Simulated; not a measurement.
# Two runs on TaN

System: TaN (Fm-3m, 2 atoms in the cell).
Method of the first run: DFT, PBE, all-electron LAPW, scalar-relativistic, no spin polarisation.

The structure derives from an entry of the Crystallography Open Database. Text and figures count atoms from 1; the logs count them from 0 in places.

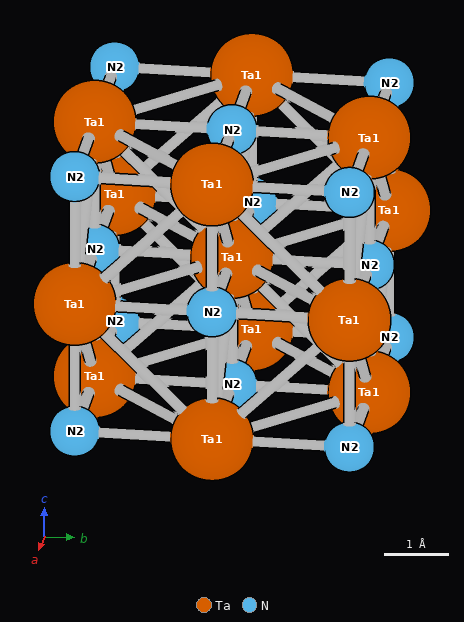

Fig. 1: The structure (ball-and-stick view of the cell 4 times as large as that of the calculation, set on its symmetry axes, seen at an oblique angle; atoms are numbered from 1 in the order of the input).

**Input, the first run**
```yaml
crystal:
  lattice:
    - [0.0, 2.179, 2.179]
    - [2.179, 0.0, 2.179]
    - [2.179, 2.179, 0.0]
  atoms:
    - { symbol: Ta, position: [0.5, 0.5, 0.5] }
    - { symbol: "N", position: [0.0, 0.0, 0.0] }
kpoints:
  mp_grid: { grid: [9, 9, 9] }
scf:
  occupations: { method: fermi_dirac, width: 0.02 }
hamiltonian:
  xc: pbe
  pseudopotentials:
    kind: all_electron
    lapw: { basis_error: 0.0005, muffin_tin_radii: { Ta: 0.654, "N": 0.654 } }
output:
  forces: true
  stress: true
  eigenvalues: true
```

Hardware: 1 thread of an x86-64 CPU, shared host.

**Output, shortened to warnings, some set-up lines, iterations and results (the first run)**
```
Basis set: ecut = 1878.5472095228536 eV, 3839 PW (Γ), exchange–correlation at level 2
Symmetry: 48 space group operations
k-points: 35 of 729
Initial density: superposition of atomic densities (chi_scale 0.1, normalization cell, long waves kept (reshape's long-wave potential 0.00 eV rms))
[...]
SCF iter   1: F=—  HF=-426062.650308 eV  |F-HF|=—  |Δ(HF+E_count)|=         —  Δρ=1.55e-1  dr2=6.11e0  ethr=8.99e-3  ⟨swp⟩=2.0  Hψ=8811  notcnv=0
SCF iter   2: F=—  HF=-426061.732817 eV  |F-HF|=—  |Δ(HF+E_count)|=   9.17e-1  Δρ=1.18e-1  dr2=2.84e0  ethr=8.99e-3  ⟨swp⟩=3.0  Hψ=4217  notcnv=0
SCF iter   3: F=—  HF=-426060.865440 eV  |F-HF|=—  |Δ(HF+E_count)|=   8.67e-1  Δρ=1.83e-2  dr2=3.91e-2  ethr=5.75e-5  ⟨swp⟩=2.0  Hψ=7175  notcnv=0  defer=1
SCF iter   4: F=—  HF=-426060.862996 eV  |F-HF|=—  |Δ(HF+E_count)|=         —  Δρ=7.27e-3  dr2=8.04e-3  ethr=5.74e-5  ⟨swp⟩=3.0  Hψ=4288  notcnv=0
SCF iter   5: F=—  HF=-426060.858504 eV  |F-HF|=—  |Δ(HF+E_count)|=   4.49e-3  Δρ=3.19e-3  dr2=2.93e-3  ethr=1.18e-5  ⟨swp⟩=3.0  Hψ=4233  notcnv=0
SCF iter   6: F=—  HF=-426060.857559 eV  |F-HF|=—  |Δ(HF+E_count)|=   9.45e-4  Δρ=5.09e-4  dr2=4.31e-5  ethr=4.31e-6  ⟨swp⟩=3.0  Hψ=4226  notcnv=0
SCF iter   7: F=—  HF=-426060.857540 eV  |F-HF|=—  |Δ(HF+E_count)|=   1.91e-5  Δρ=7.14e-5  dr2=2.97e-7  ethr=6.34e-8  ⟨swp⟩=3.0  Hψ=3983  notcnv=0
SCF iter   8: F=-426060.857540 eV  HF=-426060.857540 eV  |F-HF|=1.16e-9  |Δ(HF+E_count)|=   2.20e-7  Δρ=6.20e-6  dr2=2.29e-9  ethr=4.37e-10  ⟨swp⟩=3.0  Hψ=4032  notcnv=0
SCF 1 converged in 8 iterations: F = -426060.857540 eV  dr2 = 2.29e-9
SCF converged after 8 iterations
Free energy (F): -426060.857540 eV
Harris-Foulkes:  -426060.857540 eV  (|F-HF|=1.16e-9)
Internal energy: -426060.856472 eV  (E = F + TS)
E sigma→0 (E₀):  -426060.857006 eV
Entropy (-TS):   -0.001068 eV (-0.534 meV/atom)
Fermi energy:    27.681244 eV
--- Per-component energies (eV) ---
  E_band       = -35773.830081
  E_kinetic    = 475427.216383
  E_xc         = -8813.715639
  E_electrostatic = -892674.357216  (all electrons and nuclei)
  E_smearing   = -0.001068  (= −TS)
  E_closure    = 0.000000  (closes the sum)
  E_atoms      = -426041.112071  (free atoms, spherical and without spin; not in F)
  Σ components = -426060.857540   (vs F -426060.857540, Δ=0.00e0)
  Basis errors (estimates in eV, not in F): energy 1.5e-4 per atom: plane waves 1.3e-4 (8.0e-5 summed), levels above the bands 3.5e-277, relativity 8.1e-7, radial functions 2.0e-5, core shells 6.7e-8; eigenvalues (radial functions only) 8.9e-6; not estimated: angular momenta, meshes, grids; target …
--- Forces (eV/Å), atoms counted from 1 ---
  atom   1  Ta     0.00000000    -0.00000000    -0.00000000
  atom   2  N     -0.00000000    -0.00000000    -0.00000000
  max |Σ_I F_I| component: 7.63e-30 eV/Å
--- Stress (GPa, compression-positive) ---
       14.514821      -0.000000       0.000000
       -0.000000      14.514821      -0.000000
        0.000000      -0.000000      14.514821
  P = ⅓ Tr σ = 14.5148 GPa (145.148 kbar)
```

For the second run the input was changed thus:
```diff
-    lapw: { basis_error: 0.0005, muffin_tin_radii: { Ta: 0.654, "N": 0.654 } }
+    lapw: { basis_error: 0.0005, muffin_tin_radii: { Ta: 0.784, "N": 0.784 } }
```

Predict how the results change.

The free energy of the second run is 0.01 meV per atom lower, which measures how much it depends on this numerical setting. The number of SCF iterations is the same. The plane waves at Γ go from 3839 to 2085.

**Output, shortened to warnings, some set-up lines, iterations and results (the second run)**
```
Basis set: ecut = 1247.202638262221 eV, 2085 PW (Γ), exchange–correlation at level 2
Symmetry: 48 space group operations
k-points: 35 of 729
Initial density: superposition of atomic densities (chi_scale 0.1, normalization cell, long waves kept (reshape's long-wave potential 0.00 eV rms))
[...]
SCF iter   1: F=—  HF=-426062.650096 eV  |F-HF|=—  |Δ(HF+E_count)|=         —  Δρ=1.46e-1  dr2=5.48e0  ethr=1.05e-2  ⟨swp⟩=2.0  Hψ=7019  notcnv=0
SCF iter   2: F=—  HF=-426061.732718 eV  |F-HF|=—  |Δ(HF+E_count)|=   9.17e-1  Δρ=1.01e-1  dr2=2.22e0  ethr=1.05e-2  ⟨swp⟩=3.0  Hψ=3586  notcnv=0
SCF iter   3: F=—  HF=-426060.865749 eV  |F-HF|=—  |Δ(HF+E_count)|=   8.67e-1  Δρ=1.63e-2  dr2=4.03e-2  ethr=7.75e-5  ⟨swp⟩=2.0  Hψ=5912  notcnv=0
SCF iter   4: F=—  HF=-426060.863234 eV  |F-HF|=—  |Δ(HF+E_count)|=         —  Δρ=5.75e-3  dr2=5.31e-3  ethr=7.75e-5  ⟨swp⟩=3.0  Hψ=3421  notcnv=0
SCF iter   5: F=—  HF=-426060.858528 eV  |F-HF|=—  |Δ(HF+E_count)|=   4.71e-3  Δρ=3.19e-3  dr2=2.96e-3  ethr=1.02e-5  ⟨swp⟩=2.0  Hψ=3243  notcnv=0
SCF iter   6: F=—  HF=-426060.857566 eV  |F-HF|=—  |Δ(HF+E_count)|=   9.63e-4  Δρ=4.05e-4  dr2=2.07e-5  ethr=5.70e-6  ⟨swp⟩=3.0  Hψ=3384  notcnv=0
SCF iter   7: F=—  HF=-426060.857551 eV  |F-HF|=—  |Δ(HF+E_count)|=   1.41e-5  Δρ=6.88e-5  dr2=4.32e-7  ethr=3.97e-8  ⟨swp⟩=3.0  Hψ=3181  notcnv=0
SCF iter   8: F=-426060.857552 eV  HF=-426060.857552 eV  |F-HF|=0.00e0  |Δ(HF+E_count)|=   1.23e-7  Δρ=5.07e-6  dr2=2.11e-9  ethr=8.30e-10  ⟨swp⟩=3.0  Hψ=3207  notcnv=0
SCF 1 converged in 8 iterations: F = -426060.857552 eV  dr2 = 2.11e-9
SCF converged after 8 iterations
Free energy (F): -426060.857552 eV
Harris-Foulkes:  -426060.857552 eV  (|F-HF|=0.00e0)
Internal energy: -426060.856484 eV  (E = F + TS)
E sigma→0 (E₀):  -426060.857018 eV
Entropy (-TS):   -0.001068 eV (-0.534 meV/atom)
Fermi energy:    27.681250 eV
--- Per-component energies (eV) ---
  E_band       = -5680.379848
  E_kinetic    = 475427.193300
  E_xc         = -8813.715300
  E_electrostatic = -892674.334484  (all electrons and nuclei)
  E_smearing   = -0.001068  (= −TS)
  E_closure    = 0.000000  (closes the sum)
  E_atoms      = -426041.112071  (free atoms, spherical and without spin; not in F)
  Σ components = -426060.857552   (vs F -426060.857552, Δ=0.00e0)
  Basis errors (estimates in eV, not in F): energy 1.5e-4 per atom: plane waves 1.2e-4 (7.6e-5 summed), levels above the bands 2.5e-251, relativity 1.3e-7, radial functions 2.3e-5, core shells 6.0e-8; eigenvalues (radial functions only) 3.0e-6; not estimated: angular momenta, meshes, grids; target …
--- Forces (eV/Å), atoms counted from 1 ---
  atom   1  Ta    -0.00000000    -0.00000000    -0.00000000
  atom   2  N     -0.00000000    -0.00000000     0.00000000
  max |Σ_I F_I| component: 3.60e-29 eV/Å
--- Stress (GPa, compression-positive) ---
       14.515081      -0.000000       0.000000
       -0.000000      14.515081       0.000000
        0.000000       0.000000      14.515081
  P = ⅓ Tr σ = 14.5151 GPa (145.151 kbar)
```

**The two runs side by side**

| quantity | the first run | the second run |
| --- | --- | --- |
| outcome | converged | converged |
| free energy per atom (eV) | −213030.4288 | −213030.4288 |
| energy per atom, smearing taken to zero (eV) | −213030.4285 | −213030.4285 |
| pressure (GPa) | 14.51 | 14.52 |
| largest force (eV/Å) | 0.000 | 0.000 |
| SCF iterations | 8 | 8 |
| irreducible k-points | 35 | 35 |
| plane waves at Γ | 3839 | 2085 |
| wall time (shared host) | 100 s | 44 s |

For both runs: Spin–orbit coupling is left out, which matters for Ta. The cell is under a pressure of 14.5 GPa at this level, so it is not at its volume of zero pressure.
